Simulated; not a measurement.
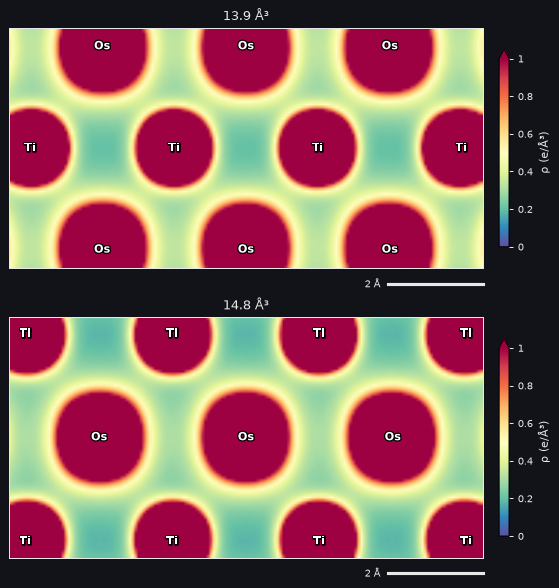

TiOs. The valence electron density of cells scaled evenly to different volumes (given per atom above each panel), on the (011) plane of each (indices in the axes of the cell below), at one length scale and on one colour scale.

Computed without spin polarisation.

All numbers below come from DFT PBE, scalar-relativistic, plane waves, PAW.

The density is the valence pseudo-density of a PAW calculation; it isn't the true density close to the nuclei.

The largest cell:

```cif
data_structure
_symmetry_space_group_name_H-M 'P 1'
_symmetry_Int_Tables_number 1
_cell_length_a 3.0948
_cell_length_b 3.0948
_cell_length_c 3.0948
_cell_angle_alpha 90.000
_cell_angle_beta 90.000
_cell_angle_gamma 90.000
_cell_volume 29.64
loop_
_atom_site_label
_atom_site_type_symbol
_atom_site_fract_x
_atom_site_fract_y
_atom_site_fract_z
_atom_site_occupancy
Ti1 Ti 0.50000 0.50000 0.50000 1
Os1 Os 0.00000 0.00000 0.00000 1
```

| volume (Å³/atom) | Ti–Os contact in the plane (Å) | ρ at its midpoint (e/Å³) | pressure (GPa) | 
| --- | --- | --- | --- |
| 13.93 | 2.625 | 0.405 | 17.4 | 
| 14.38 | 2.653 | ? | ? | 
| 14.82 | 2.680 | 0.374 | 0.0 | 

**What values belong in the row with question marks?**

Over the known rows ln ρ falls by 1.45 per Å of Ti–Os distance (the line through the two), which gives 0.389 e/Å³ at 2.653 Å; the calculation gives 0.389 e/Å³. For the pressure, a straight line in volume between the neighbouring rows gives 8.6 GPa; the calculation gives 8.0, lower because pressure rises ever faster on compression.

Timing: 3 timed runs behind this (PBE single point; inputs of 2 atoms) took 4.3 to 21 s of wall time each, on one thread of Arm Neoverse V1. Launch command: `dft run input.yaml --threads 1 --pin off --max-ram 2560MiB --backend cpu --events-out ev --progress --plain --runs-dir out`. The hosts were shared with other jobs. The program was a development build.
